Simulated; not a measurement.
Run report: Al8SiAs8H2Cl2, geometry relaxation (part 1 of 3)

- system: Al8SiAs8H2Cl2 (slab, 21 atoms in the cell)
- method: DFT PBE+D3(BJ), scalar-relativistic, plane waves, PAW, no spin polarisation

The structure derives from an entry of the Crystallography Open Database. The input holds or restrains some coordinates. Forces given for the steps count only the free coordinates. It belongs to a series of runs on one base structure; here: 1 SiH2Cl2 a cell, flat, over a hollow As-Al site. Figures and captions count atoms from 1; the log counts them from 0 in places.

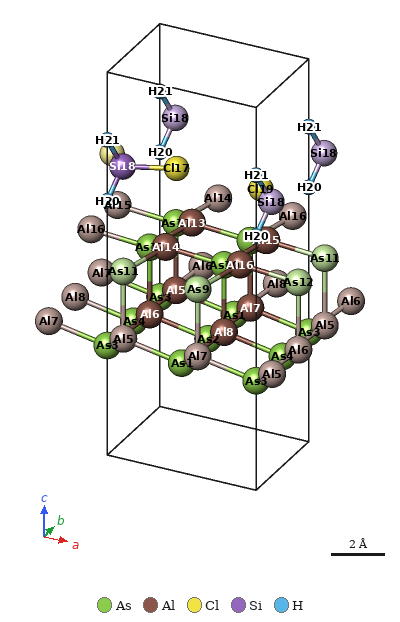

The starting structure (ball-and-stick view of the cell of the calculation, with the vacuum cut short, seen slightly off an axis; neighbours outside the cell are drawn fainter; atoms are numbered from 1 in the order of the input). An atom can appear more than once, as a periodic image.

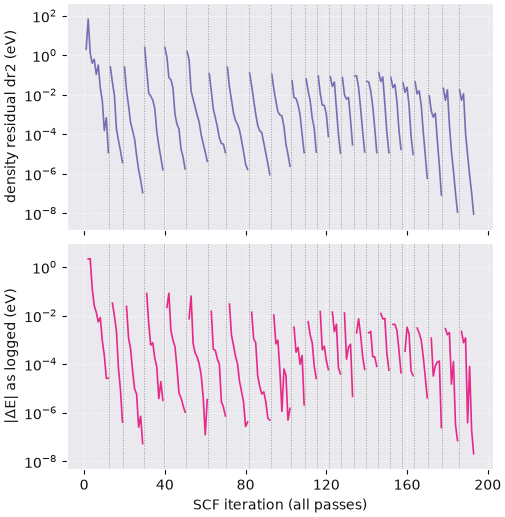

Convergence of the self-consistent field: density residual dr2 and size of the energy change against the SCF iteration. The dotted lines part the SCF passes of the relaxation: geometry steps, rejected trials and re-solves on a re-selected basis. The 24 passes take 6 to 12 iterations each, 193 in all.

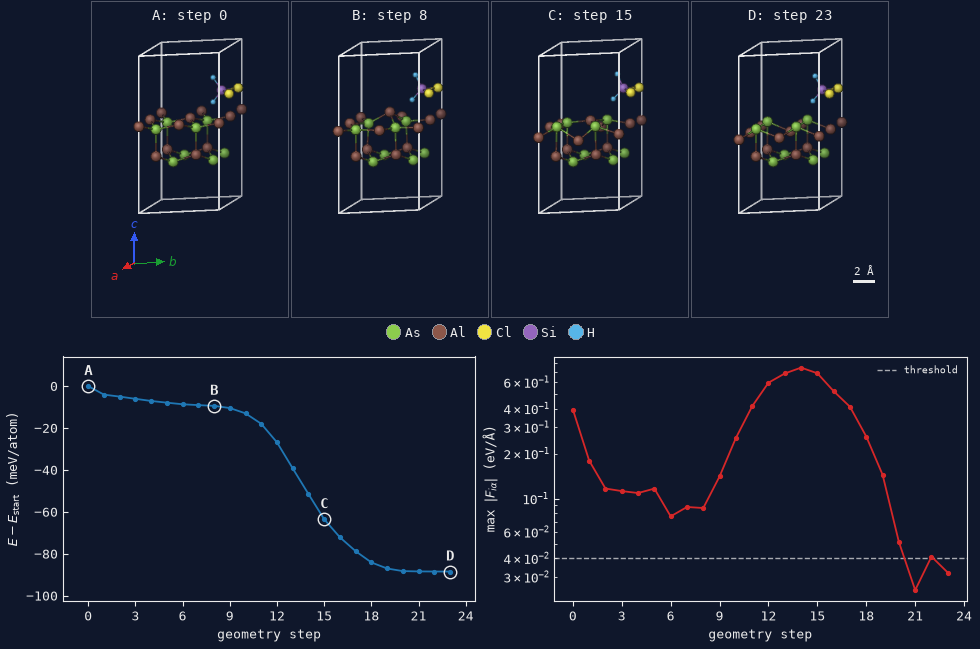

Frames of the restrained relaxation (ball-and-stick view of the cell of the calculation, with the vacuum cut short (origin shifted), seen slightly off an axis) above the curves, on which the letters mark them (the first geometry is step 0 here and step 1 in the log).

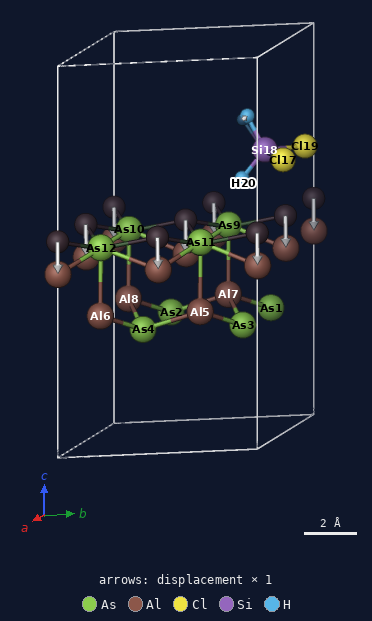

Start (faint) and end (solid) with the displacements as white arrows, at true length (ball-and-stick view of the cell of the calculation, with the vacuum cut short (origin shifted), seen slightly off an axis). Al15 moves most: 1.33 Å. By element the largest moves are Al 1.33 Å, H 0.25 Å, As 0.09 Å, Si 0.08 Å, Cl 0.05 Å. The cell doesn't change. Distances before and after: Al5–As11 2.656 → 2.742 Å, As11–Al15 2.380 → 2.456 Å, As10–Al14 2.380 → 2.446 Å, As12–Al13 2.380 → 2.444 Å. Among the angles that change: Al8–As10–Al14 103.7° → 70.5°, Al8–As10–Al16 103.7° → 70.6°, Al6–As12–Al13 103.7° → 72.5°. After 23 geometry steps the energy has fallen by 88.4 meV per atom. Largest force component: 0.39 eV/Å at the start, 0.032 eV/Å at the end. (Atoms are counted from 1 in the order of the input.)

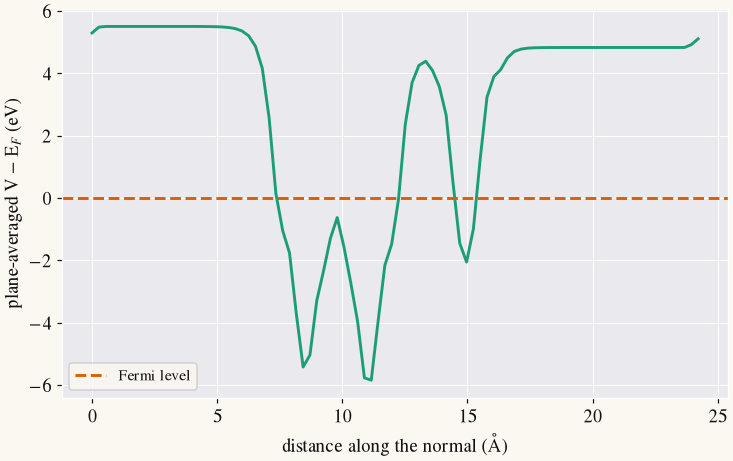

Plane average of the electrostatic potential energy of an electron across the cell, from the Fermi level. The vacuum level lies 4.83 eV above the Fermi level on the upper side and 5.50 eV on the lower.

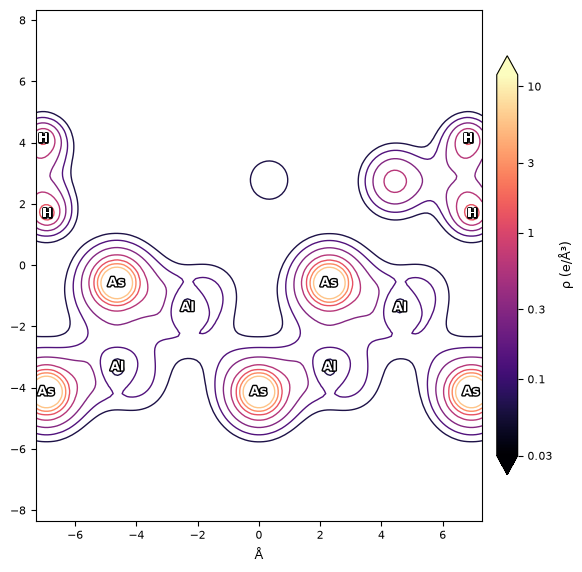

Valence charge density (pseudo) on the (110) plane of the calculation cell, a cut from vacuum to vacuum. Atoms in the plane: As, Al and H. Al–As (2.45 Å): the density is about 0.47 e/Å³ at the midpoint. Al–As (2.74 Å): ρ at the midpoint is about 0.29 e/Å³. The density dies away to nearly zero in the vacuum. Core electrons are frozen (PAW), so the fields are smoothed inside the atomic spheres.

The input and output of the run follow.

Input file
```yaml
crystal:
  lattice:
    - [8.0103882437, 0.0, 0.0]
    - [-4.0051941218, 6.9371997132, 0.0]
    - [0.0, 0.0, 24.489184133]
  atoms:
    - { symbol: As, position: [0.5, 0.0, 0.3266748274] }
    - { symbol: As, position: [0.5, 0.5, 0.3266748274] }
    - { symbol: As, position: [0.0, 0.0, 0.3266748274] }
    - { symbol: As, position: [0.0, 0.5, 0.3266748274] }
    - { symbol: Al, position: [0.1666666667, 0.8333333333, 0.3600592318] }
    - { symbol: Al, position: [0.1666666667, 0.3333333333, 0.3600592318] }
    - { symbol: Al, position: [0.6666666667, 0.8333333333, 0.3600592318] }
    - { symbol: Al, position: [0.6666666667, 0.3333333333, 0.3600592318] }
    - { symbol: As, position: [0.6666666667, 0.8333333333, 0.4685299833] }
    - { symbol: As, position: [0.6666666667, 0.3333333333, 0.4685299833] }
    - { symbol: As, position: [0.1666666667, 0.8333333333, 0.4685299833] }
    - { symbol: As, position: [0.1666666667, 0.3333333333, 0.4685299833] }
    - { symbol: Al, position: [0.3333333333, 0.6666666667, 0.4915006554] }
    - { symbol: Al, position: [0.3333333333, 0.1666666667, 0.4915006554] }
    - { symbol: Al, position: [0.8333333333, 0.6666666667, 0.4915006554] }
    - { symbol: Al, position: [0.8333333333, 0.1666666667, 0.4915006554] }
    - { symbol: Cl, position: [0.3597338508, 0.3002601055, 0.6091321773] }
    - { symbol: Si, position: [0.0596146235, 0.1223656975, 0.6091321773] }
    - { symbol: Cl, position: [-0.0707123777, 0.29296943, 0.6091321773] }
    - { symbol: H, position: [0.0, 0.0, 0.5601023691] }
    - { symbol: H, position: [0.0, 0.0, 0.6581619855] }
basis:
  ecutwfc: 420
kpoints:
  mp_grid: { grid: [2, 2, 1] }
hamiltonian:
  xc: pbe
  dispersion: d3bj
scf:
  occupations: { method: gaussian, width: 0.05 }
output:
  forces: true
  eigenvalues: true
  write_density: true
  write_potential: true
  elf: true
  volumetric_format: npy
relax:
  adjacent_minimum: "off"
  f_tol: 0.04
  max_steps: 100
  constraints: [{ sites: [0, 1, 2, 3, 4, 5, 6, 7] }]
efield:
  axis: 3
  dipole_correction: true
  ramp_width: 0.04
```

Command:
```bash
dft run input.yaml --threads 4 --pin off --max-ram 10240MiB --backend cpu --events-out ev --progress --plain --runs-dir out
```

The program's output
```
Engine: dft, aarch64-unknown-linux-gnu
Pseudopotentials: kind: paw
Pseudopotential: As, paw, valence charge 15, recommended cutoff 420 eV (normal), As.paw
Pseudopotential: Al, paw, valence charge 3, recommended cutoff 420 eV (normal), Al.paw
Pseudopotential: Cl, paw, valence charge 7, recommended cutoff 420 eV (normal), Cl.paw
Pseudopotential: Si, paw, valence charge 4, recommended cutoff 420 eV (normal), Si.paw
Pseudopotential: H, paw, valence charge 1, recommended cutoff 420 eV (normal), H.paw
Functional definition: PBE
  parameter kappa = 0.804
  parameter beta = 0.06672455060314922
  exchange = pbe_x(kappa = kappa, mu = beta*pi^2/3)
  correlation = pbe_c(beta = beta)
Crystal: 21 atoms, lattice volume = 1360.856 Å³
Basis set: ecut = 420 eV, 26643 PW (Γ), exchange–correlation on 108×108×360 points (8 copies of the dense FFT grid, shifted against one another)
Bands: 103, of which v1, the nominal top of the filled ones, is band 82 counted from 1 (81 counted from 0)
Symmetry: 1 space group operations
Space group: P1 (ITA 1), of the structure as read, at distance tolerance 1.1e-4 Å
k-points: 4
Non-local potential: As, projectors of the file, l = 0: 2, l = 1: 2, l = 2: 3, l = 3: 1
Non-local potential: Al, projectors of the file, l = 0: 2, l = 1: 2, l = 2: 1
Non-local potential: Cl, projectors of the file, l = 0: 2, l = 1: 2, l = 2: 2
Non-local potential: Si, projectors of the file, l = 0: 2, l = 1: 2, l = 2: 2
Non-local potential: H, projectors of the file, l = 0: 2, l = 1: 1
PAW form: soft (Blöchl's): semilocal exchange-correlation on the pseudo side does not see the compensation charge
PAW one-centre angular grid: As, 590 points (default); XC on 64 Gauss nodes
PAW one-centre angular grid: Al, 110 points (default); XC on 64 Gauss nodes
PAW one-centre angular grid: Cl, 110 points (default); XC on 64 Gauss nodes
PAW one-centre angular grid: Si, 110 points (default); XC on 64 Gauss nodes
PAW one-centre angular grid: H, 110 points (default); XC on 64 Gauss nodes
Initial density: superposition of atomic densities (neutral atoms: chi_scale 0, normalization atom), corrected by the library's trained network
Initial wavefunctions: pseudopotential atomic-orbital guess
Functional: x = pbe(κ = 0.804, μ = 0.2195149727645171), c = pbe(β = 0.06672455060314922)
SCF iter   1: F=—  HF=-45982.881586 eV  |F-HF|=—  |Δ(HF+E_count)|=         —  Δρ=2.60e-3  dr2=2.02e0  ethr=1.77e-3  p=0.608 e·Å  D=8.09e-2 V/Å  ΔV_dip=-1.98 eV  dr2_dipole=7.92e-1  V_vac-E_F(+/−)=3.47/5.45 eV  ⟨swp⟩=8.0  Hψ=1894  notcnv=0  defer=16
efield: sawtooth ramp at fractional position 0.9724 (placed from the atoms, in the widest stretch of the axis that holds none; the zero of the levels goes with the place), width 0.0400; the density the first Hamiltonian is built on has a dipole p = 0.608 e·Å; the dipole correction subtracts the counter field D = 8.09e-2 V/Å, which shifts the + side's vacuum level by -1.98 eV against the − side's; the planar-averaged density in the ramp window peaks in size at 5.5e-6 e/Å³
preconditioner: auto → Resta (q_TF=auto, 1.917 Å⁻¹)  ε∞=2.3  [insulator: Δε(μ)=0.593 eV  Ē_g=7.929 eV  σ=0.050 eV  W_gap=1.00  n_scr=176 (ndim 8)  ℏωp=9.0 eV  f_vac=0.611  D(μ)=0.00/eV (n_scr^D=0)  ε∞_Penn≈2.3  vacuum switching on, ρ_ref=4.6e-3 e/Å³]
SCF iter   2: F=—  HF=-45985.021700 eV  |F-HF|=—  |Δ(HF+E_count)|=    2.14e0  Δρ=1.57e-2  dr2=6.83e1  ethr=1.23e-3  p=1.414 e·Å  D=1.88e-1 V/Å  ΔV_dip=-4.60 eV  dr2_dipole=2.59e1  V_vac-E_F(+/−)=1.87/6.48 eV  ⟨swp⟩=3.2  Hψ=608  notcnv=0  defer=49  recentre
preconditioner: auto → LDOS  [metal: Δε(μ)=0.055 eV  Ē_g=7.562 eV  σ=0.050 eV  W_gap=0.49  n_scr=176 (ndim 8)  ℏωp=9.0 eV  f_vac=0.611  D(μ)=22.50/eV (n_scr^D=108)  β→1.0]
SCF iter   3: F=—  HF=-45982.790383 eV  |F-HF|=—  |Δ(HF+E_count)|=    2.23e0  Δρ=2.06e-3  dr2=1.30e0  ethr=1.23e-3  p=0.666 e·Å  D=8.86e-2 V/Å  ΔV_dip=-2.17 eV  dr2_dipole=5.15e-1  V_vac-E_F(+/−)=3.32/5.49 eV  ⟨swp⟩=3.0  Hψ=587  notcnv=0  defer=23
SCF iter   4: F=—  HF=-45982.659445 eV  |F-HF|=—  |Δ(HF+E_count)|=   1.31e-1  Δρ=1.30e-3  dr2=4.00e-1  ethr=7.94e-4  p=0.798 e·Å  D=1.06e-1 V/Å  ΔV_dip=-2.60 eV  dr2_dipole=1.53e-1  V_vac-E_F(+/−)=2.95/5.55 eV  ⟨swp⟩=1.5  Hψ=478  notcnv=0  defer=51
SCF iter   5: F=—  HF=-45982.633732 eV  |F-HF|=—  |Δ(HF+E_count)|=   2.57e-2  Δρ=1.84e-3  dr2=6.26e-1  ethr=2.44e-4  p=0.927 e·Å  D=1.23e-1 V/Å  ΔV_dip=-3.02 eV  dr2_dipole=1.85e-1  V_vac-E_F(+/−)=2.59/5.61 eV  ⟨swp⟩=2.8  Hψ=449  notcnv=0  defer=53
SCF iter   6: F=—  HF=-45982.619970 eV  |F-HF|=—  |Δ(HF+E_count)|=   1.38e-2  Δρ=8.33e-4  dr2=1.08e-1  ethr=2.44e-4  p=0.926 e·Å  D=1.23e-1 V/Å  ΔV_dip=-3.02 eV  dr2_dipole=3.24e-2  V_vac-E_F(+/−)=2.60/5.61 eV  ⟨swp⟩=1.2  Hψ=477  notcnv=0  defer=52
SCF iter   7: F=—  HF=-45982.625469 eV  |F-HF|=—  |Δ(HF+E_count)|=   5.50e-3  Δρ=1.12e-3  dr2=3.23e-1  ethr=6.61e-5  p=0.953 e·Å  D=1.27e-1 V/Å  ΔV_dip=-3.10 eV  dr2_dipole=1.13e-1  V_vac-E_F(+/−)=2.50/5.60 eV  ⟨swp⟩=1.0  Hψ=360  notcnv=0  defer=52  recentre
SCF iter   8: F=—  HF=-45982.617128 eV  |F-HF|=—  |Δ(HF+E_count)|=   8.34e-3  Δρ=4.29e-4  dr2=2.23e-2  ethr=6.61e-5  p=0.912 e·Å  D=1.21e-1 V/Å  ΔV_dip=-2.97 eV  dr2_dipole=6.68e-3  V_vac-E_F(+/−)=2.61/5.57 eV  ⟨swp⟩=2.0  Hψ=402  notcnv=0  defer=52
SCF iter   9: F=—  HF=-45982.616218 eV  |F-HF|=—  |Δ(HF+E_count)|=   9.10e-4  Δρ=1.87e-4  dr2=5.01e-3  ethr=1.36e-5  p=0.915 e·Å  D=1.22e-1 V/Å  ΔV_dip=-2.98 eV  dr2_dipole=1.53e-3  V_vac-E_F(+/−)=2.59/5.57 eV  ⟨swp⟩=1.0  Hψ=476  notcnv=0  defer=52
SCF iter  10: F=—  HF=-45982.615985 eV  |F-HF|=—  |Δ(HF+E_count)|=   2.33e-4  Δρ=4.86e-5  dr2=1.54e-4  ethr=3.05e-6  p=0.920 e·Å  D=1.22e-1 V/Å  ΔV_dip=-3.00 eV  dr2_dipole=1.93e-5  V_vac-E_F(+/−)=2.57/5.57 eV  ⟨swp⟩=1.0  Hψ=360  notcnv=0  defer=52
SCF iter  11: F=—  HF=-45982.616011 eV  |F-HF|=—  |Δ(HF+E_count)|=   2.61e-5  Δρ=6.23e-5  dr2=6.95e-4  ethr=9.39e-8  p=0.921 e·Å  D=1.22e-1 V/Å  ΔV_dip=-3.00 eV  dr2_dipole=2.19e-4  V_vac-E_F(+/−)=2.57/5.57 eV  ⟨swp⟩=2.0  Hψ=514  notcnv=0  defer=52
SCF iter  12: F=-45982.615977 eV  HF=-45982.615985 eV  |F-HF|=7.93e-6  |Δ(HF+E_count)|=   2.62e-5  Δρ=1.49e-5  dr2=1.19e-5  ethr=2.44e-8  p=0.919 e·Å  D=1.22e-1 V/Å  ΔV_dip=-2.99 eV  dr2_dipole=9.06e-8  V_vac-E_F(+/−)=2.57/5.57 eV  ⟨swp⟩=25.0  Hψ=4145  notcnv=0
SCF 1 converged in 12 iterations: F = -45982.615977 eV  dr2 = 1.19e-5
  greatest PAW one-centre occupation: 0.999 electrons in one spin orbital (limit 2), on the As atom at site 0 (counted from 0), in its partial waves of l = 2
relax step   1: F+E_penalty+E_count = -45982.61597728 eV  Δ(F+E_penalty+E_count) = +0.000e0 eV  max|allowed force component| = 3.940e-1 eV/Å  Δτ_max = 0.0000 Å  (12 SCF iters, dr2 threshold 4.00e-5 eV, accepted)
Initial density: handed on by an earlier stage of this run
Initial wavefunctions: those handed on with the density
iter 1 solved again at ethr=1.52e-4 eV; its pass at ethr=3.10e-3 eV (dr2=2.49e-1 eV) is discarded
SCF iter   1: F=—  HF=-45982.745731 eV  |F-HF|=—  |Δ(HF+E_count)|=         —  Δρ=5.25e-3  dr2=2.55e-1  ethr=1.52e-4  p=0.919 e·Å  D=1.22e-1 V/Å  ΔV_dip=-2.99 eV  dr2_dipole=1.36e-2  V_vac-E_F(+/−)=2.58/5.58 eV  ⟨swp⟩=2.0  Hψ=1490  notcnv=0  defer=53
efield: sawtooth ramp at fractional position 0.9724 (handed on by an earlier solve), width 0.0400; the density the first Hamiltonian is built on has a dipole p = 0.919 e·Å; the dipole correction subtracts the counter field D = 1.22e-1 V/Å, which shifts the + side's vacuum level by -2.99 eV against the − side's; the planar-averaged density in the ramp window peaks in size at 8.9e-8 e/Å³
preconditioner: auto → LDOS  [metal: Δε(μ)=0.045 eV  Ē_g=7.785 eV  σ=0.050 eV  W_gap=0.46  n_scr=176 (ndim 8)  ℏωp=9.0 eV  f_vac=0.609  D(μ)=12.82/eV (n_scr^D=52)  β→1.0]
SCF iter   2: F=—  HF=-45982.712874 eV  |F-HF|=—  |Δ(HF+E_count)|=   3.29e-2  Δρ=1.38e-3  dr2=4.34e-2  ethr=1.52e-4  p=0.856 e·Å  D=1.14e-1 V/Å  ΔV_dip=-2.79 eV  dr2_dipole=3.96e-4  V_vac-E_F(+/−)=2.77/5.56 eV  ⟨swp⟩=3.0  Hψ=703  notcnv=0  defer=53
SCF iter   3: F=—  HF=-45982.703174 eV  |F-HF|=—  |Δ(HF+E_count)|=   9.70e-3  Δρ=5.78e-4  dr2=9.37e-3  ethr=2.65e-5  p=0.895 e·Å  D=1.19e-1 V/Å  ΔV_dip=-2.91 eV  dr2_dipole=4.68e-6  V_vac-E_F(+/−)=2.65/5.56 eV  ⟨swp⟩=2.0  Hψ=675  notcnv=0  defer=53
SCF iter   4: F=—  HF=-45982.700794 eV  |F-HF|=—  |Δ(HF+E_count)|=   2.38e-3  Δρ=9.51e-5  dr2=1.83e-4  ethr=5.71e-6  p=0.887 e·Å  D=1.18e-1 V/Å  ΔV_dip=-2.89 eV  dr2_dipole=9.24e-7  V_vac-E_F(+/−)=2.67/5.56 eV  ⟨swp⟩=2.0  Hψ=504  notcnv=0  defer=53
SCF iter   5: F=—  HF=-45982.700864 eV  |F-HF|=—  |Δ(HF+E_count)|=   6.91e-5  Δρ=3.51e-5  dr2=4.95e-5  ethr=1.11e-7  p=0.886 e·Å  D=1.18e-1 V/Å  ΔV_dip=-2.89 eV  dr2_dipole=1.11e-6  V_vac-E_F(+/−)=2.68/5.56 eV  ⟨swp⟩=2.0  Hψ=508  notcnv=0  defer=53
SCF iter   6: F=—  HF=-45982.700873 eV  |F-HF|=—  |Δ(HF+E_count)|=   8.98e-6  Δρ=1.84e-5  dr2=1.47e-5  ethr=3.02e-8  p=0.885 e·Å  D=1.18e-1 V/Å  ΔV_dip=-2.88 eV  dr2_dipole=3.24e-8  V_vac-E_F(+/−)=2.68/5.56 eV  ⟨swp⟩=2.0  Hψ=504  notcnv=0  defer=53
SCF iter   7: F=-45982.700870 eV  HF=-45982.700872 eV  |F-HF|=1.67e-6  |Δ(HF+E_count)|=   4.09e-7  Δρ=9.14e-6  dr2=3.71e-6  ethr=5.92e-9  p=0.885 e·Å  D=1.18e-1 V/Å  ΔV_dip=-2.88 eV  dr2_dipole=4.04e-8  V_vac-E_F(+/−)=2.68/5.56 eV  ⟨swp⟩=23.2  Hψ=4240  notcnv=0
SCF 2 converged in 7 iterations: F = -45982.700870 eV  dr2 = 3.71e-6
relax step   2: F+E_penalty+E_count = -45982.70087044 eV  Δ(F+E_penalty+E_count) = -8.489e-2 eV  max|allowed force component| = 1.794e-1 eV/Å  Δτ_max = 0.1938 Å  (7 SCF iters, dr2 threshold 9.70e-6 eV, accepted)
[... from here on the SCF iterations and repeated set-up lines of each step are left out, up to the last step ...]
SCF 3 converged in 10 iterations: F = -45982.720563 eV  dr2 = 1.12e-7
relax step   3: F+E_penalty+E_count = -45982.72056285 eV  Δ(F+E_penalty+E_count) = -1.969e-2 eV  max|allowed force component| = 1.168e-1 eV/Å  Δτ_max = 0.1213 Å  (10 SCF iters, dr2 threshold 2.01e-6 eV, accepted)
SCF 4 converged in 10 iterations: F = -45982.742848 eV  dr2 = 1.61e-6
relax step   4: F+E_penalty+E_count = -45982.74284817 eV  Δ(F+E_penalty+E_count) = -2.229e-2 eV  max|allowed force component| = 1.123e-1 eV/Å  Δτ_max = 0.1589 Å  (10 SCF iters, dr2 threshold 2.83e-6 eV, accepted)
SCF 5 converged in 11 iterations: F = -45982.764245 eV  dr2 = 1.78e-6
```

The PBE+D3(BJ) relaxation behind this (21 atoms in its input) took 4.4 min (wall time) on 4 threads of Arm Neoverse V2, with a peak memory of 3 GiB. The host was shared, and the program was a development build.
